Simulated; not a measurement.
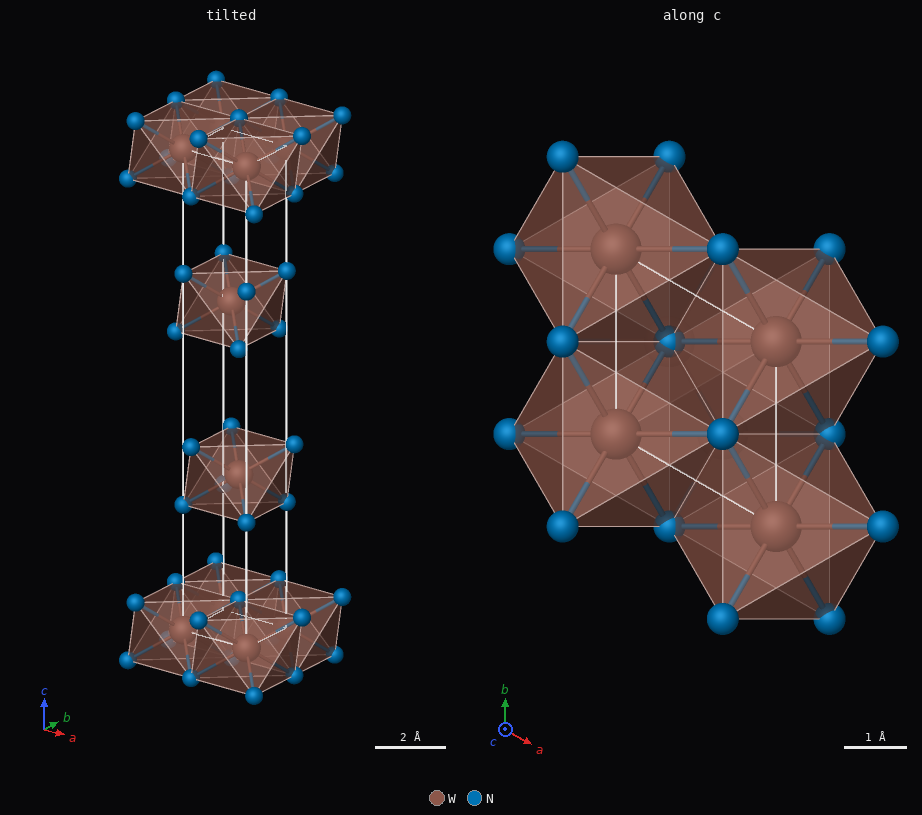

This polyhedral model is shown slightly off an axis and along the c axis. The conventional unit cell is drawn as a box. A few atoms beyond the faces are included.

WN₂, cadmium chloride (CdCl₂) type, space group R-3m (No. 166), a = 3.006 Å, b = 3.006 Å, c = 14.228 Å, α = 90.00°, β = 90.00°, γ = 120.00°. The structure was taken from a structure as deposited in the Crystallography Open Database. Earlier steps of the study may have refined or changed the cell and positions. The program was used for an electronic-structure calculation on it.

This one geometry was computed with an electronic-structure code (DFT, plane waves, PAW) at four levels of theory: PBEsol, r2SCAN, PBE+D3(BJ) and PBE+D3(BJ) with spin-orbit coupling.

**Which level gives the highest pressure at this volume, and what does that say about its equilibrium volume?**

Highest: PBE+D3(BJ) (0.0 GPa) and PBE+D3(BJ) with spin-orbit coupling (-0.3 GPa), which points to the largest equilibrium volume. Lowest, with the smallest volume: PBEsol (-2.9 GPa). Levels within 0.5 GPa of each other can't be told apart.

**How does the band gap change with the level of theory?**

PBEsol: a gap of 0.03 eV, indirect; PBE+D3(BJ) with spin-orbit coupling: a gap of 0.03 eV, indirect; PBE+D3(BJ): a gap of 0.08 eV, indirect; r2SCAN: a gap of 0.19 eV, indirect.

**Collect the results in a table.**

| level | cutoff (eV) | k-mesh of the run's cell | gap (eV) | pressure (GPa) |
| --- | --- | --- | --- | --- |
| PBEsol | 420 | 12×12×12 | 0.03 | -2.9 |
| r2SCAN | 500 | 12×12×12 | 0.19 | -1.3 |
| PBE+D3(BJ) | 420 | 12×12×12 | 0.08 | 0.0 |
| PBE+D3(BJ) with spin-orbit coupling | 420 | 12×12×12 | 0.03 | -0.3 |

Gaps are taken on the k-mesh or band path of each run.

Wall times with 3 atoms in the input: PBE+D3(BJ) single point, 47 s; PBEsol single point, 2 min; PBE+D3(BJ) single point with spin-orbit coupling, 2.2 min; r2SCAN single point, 2.9 min. They ran on one thread of Intel Xeon 6975P-C (Granite Rapids) or Intel Xeon at 2.5 GHz (Skylake/Cascade Lake). Launch command: `dft run input.yaml --threads 1 --pin off --max-ram 2560MiB --backend cpu --events-out ev --progress --plain --runs-dir out`. Each time covers all that its run computed. The hosts were shared, so the times are rough. The program was a development build.
